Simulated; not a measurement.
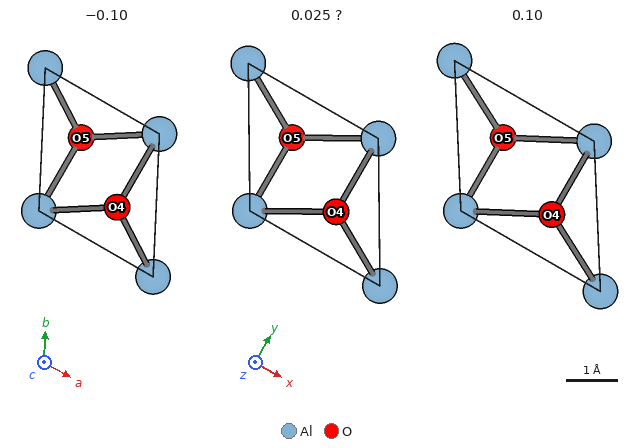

Energy scan for a crystal of Al$_{2}$O$_{3}$ (P-6m2), in which the cell is strained along x alone, with the atoms kept at their fractional coordinates. x, y and z are the Cartesian axes of the input. The picture is a ball-and-stick view of the cell of the calculation, repeated 1 × 1 × 1 with one cell outlined, seen along the c axis.

All numbers below come from an electronic-structure code, DFT r2SCAN, scalar-relativistic, plane waves, PAW. (plane-wave cutoff 500 eV; k-point mesh 12 × 12 × 4; occupations gaussian; smearing width 0.05 eV; no spin polarisation). Energies (free energies at the smearing named) are counted from the cell as listed in its source, which wasn't relaxed.

| strain | ΔE (meV/atom) |
| --- | --- |
| −0.1000 | 146.0 |
| −0.0750 | 67.5 |
| −0.0500 | 20.0 |
| −0.0250 | −1.1 |
| 0.0000 | 0.0 |
| 0.0250 | ? |
| 0.0500 | 55.2 |
| 0.0750 | 103.6 |
| 0.0875 | 131.9 |
| 0.1000 | 162.6 |

Question: Fill in the missing row.

Answer: A straight line between the two neighbours gives 27.6 meV/atom. A cubic through the four nearest rows (−0.0250, 0.0000, 0.0500, 0.0750) gives, with Lagrange weights, (−0.1667)(−1.1) + (0.6667)(0.0) + (0.6667)(55.2) + (−0.1667)(103.6) = 19.7 meV/atom. The calculation gives 19.8 meV/atom, so the cubic is 0.1 meV/atom too low and the straight line 7.8 meV/atom too high, as the curve bends upwards here.

The whole profile:

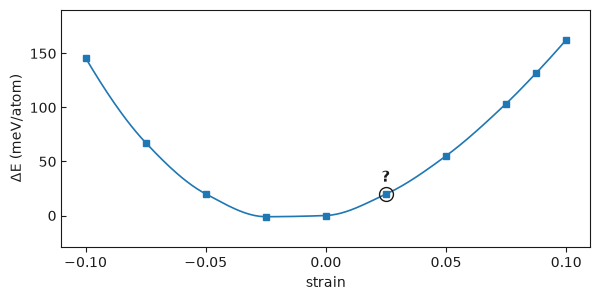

Limits of the set-up: without a dispersion correction the spacing of layers or molecules that only dispersion holds together is unreliable.

Run times: 10 of the runs behind this (r2SCAN single point; inputs of 5 atoms) took 13 to 20 s of wall time each (median 15 s), on one thread of Intel Xeon 6975P-C (Granite Rapids) or virtual AMD Turin (Zen 5). Launch command: `dft run input.yaml --threads 1 --pin off --max-ram 2560MiB --backend cpu --events-out ev --progress --plain --runs-dir out`. The hosts were shared with other jobs. The program was a development build.
